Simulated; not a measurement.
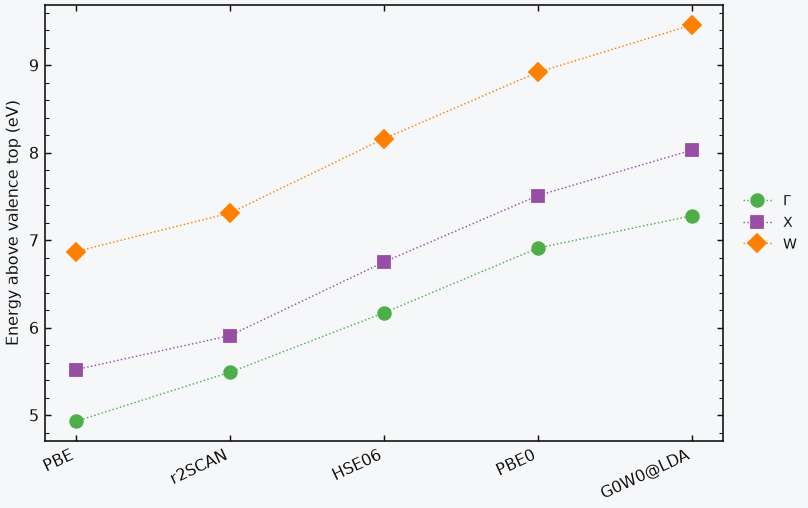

Lowest conduction level at each named k point, counted from the valence-band top at X, by several methods on one cell of rocksalt CsCl, space group Fm-3m (No. 225), 2 atoms in the primitive cell, relaxed with r2SCAN; cubic a = 7.004 Å. All runs are without spin-orbit coupling and carry no moments.

How do the methods rank at Γ?

From low to high: PBE 4.93, r2SCAN 5.49, HSE06 6.17, PBE0 6.91, G0W0@LDA 7.28 eV.

Do the methods agree on which of these conduction levels is lowest?

Yes: all put it at Γ.

```csv
method,program,Γ (eV),X (eV),W (eV)
PBE,unnamed code,4.93,5.52,6.87
r2SCAN,unnamed code,5.49,5.91,7.31
HSE06,unnamed code,6.17,6.75,8.16
PBE0,unnamed code,6.91,7.51,8.92
G0W0@LDA,unnamed code,7.28,8.03,9.46
```

Settings. PBE: built-in PAW set, 6×6×6 k mesh, 420 eV cutoff, Fermi-Dirac smearing of 0.02 eV. r2SCAN: built-in PAW set, 6×6×6 k mesh, 500 eV cutoff, fixed occupations. HSE06: built-in PAW set, 4×4×4 k mesh, 420 eV cutoff, fixed occupations. PBE0: built-in PAW set, 4×4×4 k mesh, 420 eV cutoff, fixed occupations. G0W0@LDA: LDA, built-in PAW set, 4×4×4 k mesh, 420 eV cutoff, fixed occupations, G0W0 with empty bands 323, screening cutoff 140 eV and frequency treatment contour deformation.

These are five of the 12 methods that were run on this cell. Spin-orbit coupling is left out, which matters for Cs. The usual form of CsCl is CsCl-type. r2SCAN, HSE06, PBE0 and G0W0@LDA: the PAW data sets were made with another functional. LDA, GGA and most meta-GGA functionals understate gaps. The GW values are at finite bands, cutoffs and mesh, short of the basis limit.

Time and hardware: 5 timed runs behind this (inputs of 2 atoms) took 0.7 to 52 s of wall time each (median 20 s), on 2 to 4 threads of Arm Neoverse N1 or Arm Neoverse V1. For example: PBE single point, 0.7 s on 4 threads; r2SCAN single point, 1.6 s on 4 threads; HSE06 single point, 20 s on 4 threads; PBE0 single point, 35 s on 2 threads. This isn't a like-for-like benchmark. The hosts were shared with other jobs. The program was a development build.
